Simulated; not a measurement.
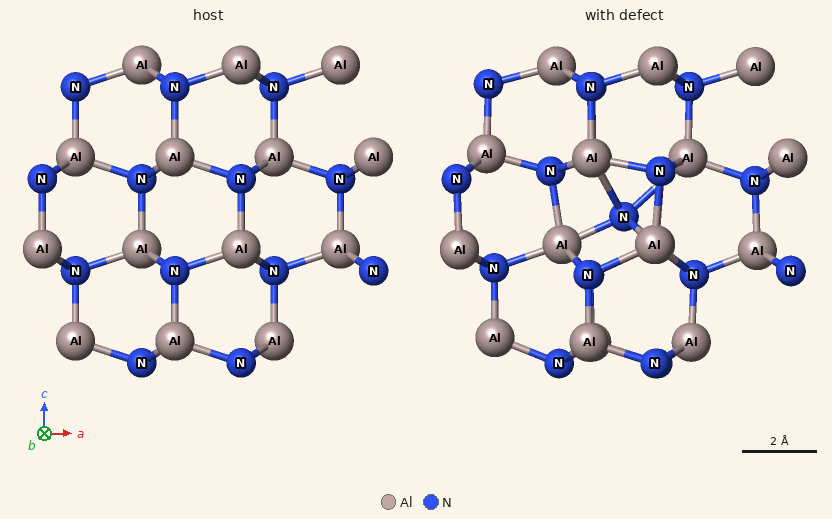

Left: perfect AlN. Right: the same region with one point defect, after relaxing the atoms in a supercell of 48 sites. The picture is a ball-and-stick view of the atoms within 5.4 Å of one point, in a slice 5.0 Å thick across the line of sight, seen along the b axis.

Level of theory: DFT PBE, scalar-relativistic, plane waves, PAW. (plane-wave cutoff 420 eV; k-point mesh 3 × 3 × 3; occupations gaussian; smearing width 0.01 eV; collinear spin) The cell is small and the k-mesh coarse, so the numbers are rough. A uniform background neutralises the charged cell. The axes drawn are those of the host's conventional cell.

Q: What kind of defect was made?

A: An extra nitrogen atom is put between the host's atoms (an interstitial).

The charge state of the cell is −2.

Q: What does the relaxation do around it?

A: The N atom starts with 3 N at 2.00 Å, 6 Al at 2.09 to 2.32 Å around its place and ends with 3 Al at 1.86 Å. Of the host's atoms, a nitrogen atom moves furthest from its site, by 0.30 Å. The N atom itself moves about 0.23 Å from where it was put, the exact value depending on how a shift of the host is counted. The cell's net moment is 1.00 μB.

Wall time of the runs, where recorded: PBE single point (48 atoms), 4.2 s; PBE relaxation (49 atoms), 1.7 min. They ran on 4 threads of Intel Xeon Gold 6455B (Sapphire Rapids). The times give a sense of scale, and aren't a controlled comparison. The machines were shared with other jobs. The program was a development build.
